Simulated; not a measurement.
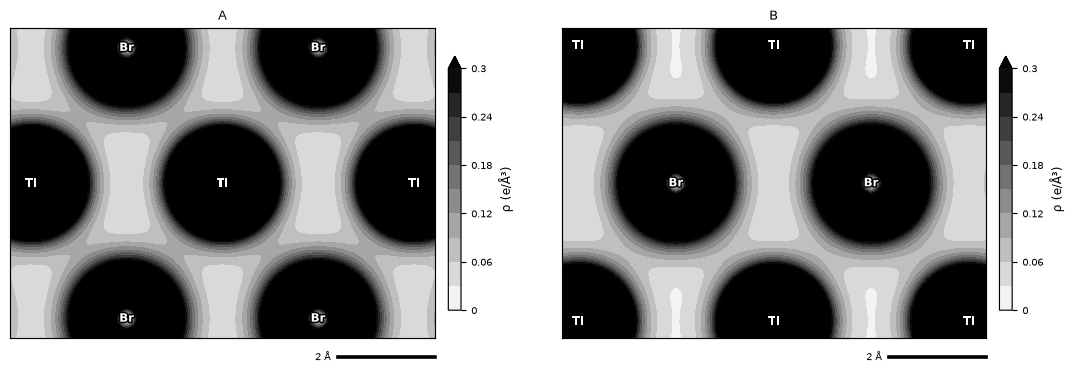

TlBr. The valence charge density (pseudo) of two cells that differ in size, on the (011̄) plane of each (indices in the axes of the calculation cell), at one length scale and on one colour scale; one has 31.5 and the other 33.4 Å³ an atom.

Theory: DFT PBE+D3(BJ), scalar-relativistic, plane waves, PAW.

The larger cell:

```xyz
2
Lattice="4.0581 0.0000 0.0000 0.0000 4.0581 0.0000 0.0000 0.0000 4.0581" Properties=species:S:1:pos:R:3 pbc="T T T"
Tl    0.0000    0.0000    0.0000
Br    2.0290    2.0290    2.0290
```

The smaller cell: a = 3.980 Å, b = 3.980 Å, c = 3.980 Å, α = 90.00°, β = 90.00°, γ = 90.00°.

**Which is the denser cell? Describe the effect of the change.**

Panel A is the smaller cell, by 6 % in volume. From the larger cell to the smaller, the shortest Tl–Br contact goes from 3.51 to 3.45 Å, and the density at its midpoint from 0.08 to 0.09 e/Å³; the pressure goes from 1.7 to 0.0 GPa; the Kohn–Sham gap goes from 2.0 eV to 1.9 eV.

Of two timed runs behind this (PBE+D3(BJ) single point; inputs of 2 atoms), the shorter took 2.5 s of wall time and the longer 12 s, on one thread of Intel Xeon 6975P-C (Granite Rapids), where recorded. Some hosts were shared, so the times are rough. The program was a development build.
